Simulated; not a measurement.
```yaml
crystal:
  lattice:
    - [7.46154, 0.00000, 0.00000]
    - [0.00000, 7.44505, 0.00000]
    - [0.00000, 0.00000, 26.67116]
  atoms:
    - { symbol: Zr, position: [0.37500, 0.50000, 0.29995] }
    - { symbol: Zr, position: [0.37500, 0.00000, 0.29995] }
    - { symbol: Zr, position: [0.87500, 0.50000, 0.29995] }
    - { symbol: Zr, position: [0.87500, 0.00000, 0.29995] }
    - { symbol: Si, position: [0.12500, 0.25000, 0.32481] }
    - { symbol: Si, position: [0.12500, 0.75000, 0.32481] }
    - { symbol: Si, position: [0.62500, 0.25000, 0.32481] }
    - { symbol: Si, position: [0.62500, 0.75000, 0.32481] }
    - { symbol: Si, position: [0.37500, 0.75000, 0.38275] }
    - { symbol: Si, position: [0.37500, 0.25000, 0.38275] }
    - { symbol: Si, position: [0.87500, 0.75000, 0.38275] }
    - { symbol: Si, position: [0.87500, 0.25000, 0.38275] }
    - { symbol: Zr, position: [0.12500, 0.50000, 0.40761] }
    - { symbol: Zr, position: [0.12500, 0.00000, 0.40761] }
    - { symbol: Zr, position: [0.62500, 0.50000, 0.40761] }
    - { symbol: Zr, position: [0.62500, 0.00000, 0.40761] }
    - { symbol: Zr, position: [0.37512, 0.75132, 0.48650] }
    - { symbol: Zr, position: [0.37433, 0.24890, 0.48649] }
    - { symbol: Zr, position: [0.87556, 0.75159, 0.48636] }
    - { symbol: Zr, position: [0.87627, 0.24857, 0.48585] }
    - { symbol: Si, position: [0.12663, 0.50064, 0.51035] }
    - { symbol: Si, position: [0.12679, 0.00067, 0.51102] }
    - { symbol: Si, position: [0.62463, 0.49860, 0.50824] }
    - { symbol: Si, position: [0.62427, 0.00076, 0.51085] }
    - { symbol: Si, position: [0.36953, 0.99824, 0.57485] }
    - { symbol: Si, position: [0.38311, 0.50180, 0.56878] }
    - { symbol: Si, position: [0.88246, 0.00555, 0.57151] }
    - { symbol: Si, position: [0.86975, 0.49523, 0.56646] }
    - { symbol: Zr, position: [0.11712, 0.73309, 0.59554] }
    - { symbol: Zr, position: [0.12446, 0.26656, 0.59264] }
    - { symbol: Zr, position: [0.63484, 0.75102, 0.59185] }
    - { symbol: Zr, position: [0.62752, 0.24840, 0.58807] }
    - { symbol: As, position: [0.86684, 0.75192, 0.67657] }
    - { symbol: H, position: [0.11092, 0.49852, 0.63707] }
    - { symbol: H, position: [0.72958, 0.59487, 0.66420] }
    - { symbol: H, position: [0.71316, 0.89514, 0.66261] }
```

Relaxed with some atoms or directions held in place (force components of up to 0.8 eV/Å remain).

All numbers below come from DFT PBE+D3(BJ), scalar-relativistic, plane waves, PAW.

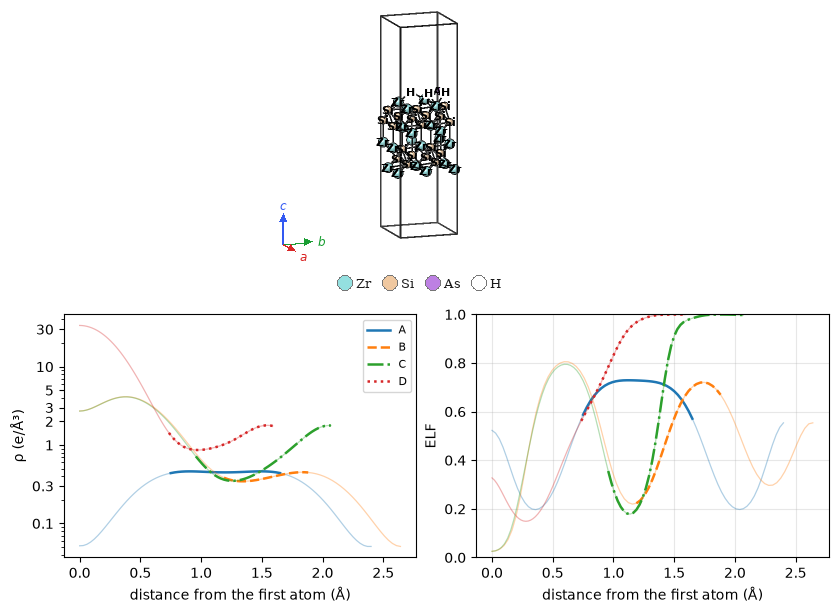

Zr16Si16AsH3 (slab). Valence pseudo-density and electron localisation function along straight lines between neighbouring atoms. Thin, pale parts lie inside the atomic spheres. The structure is drawn too.

The density is the valence pseudo-density of a PAW calculation; it isn't the true density close to the nuclei.

Q: Which curve belongs to which contact (As–H, Si–Si, Zr–H and Zr–Si)? The first atom named is at distance zero.

A: Curve A: Si–Si (2.40 Å): the density is about 0.45 e/Å³ at the midpoint; the ELF peaks at about 0.75 between the atoms. Curve B: Zr–Si (2.64 Å): ρ at the midpoint is about 0.35 e/Å³; the ELF peaks at about 0.70 in the valence shell of Si, 0.9 Å from its nucleus, and is about 0.30 at the midpoint. Curve C: Zr–H (2.07 Å): ρ is about 0.52 e/Å³ halfway; the ELF climbs to about 1 towards the hydrogen. Curve D: As–H (1.59 Å): the density is about 1.1 e/Å³ at the midpoint; the ELF climbs to about 1 towards the hydrogen.

The PBE+D3(BJ) relaxation behind this (36 atoms in its input) took 6.2 min of wall time on 4 threads of AMD EPYC 9R45 (Zen 5), with a peak memory of 4.9 GiB. The command was `dft run input.yaml --threads 4 --pin off --max-ram 10240MiB --backend cpu --events-out ev --progress --plain --runs-dir out`. The host was shared, and the program was a development build.
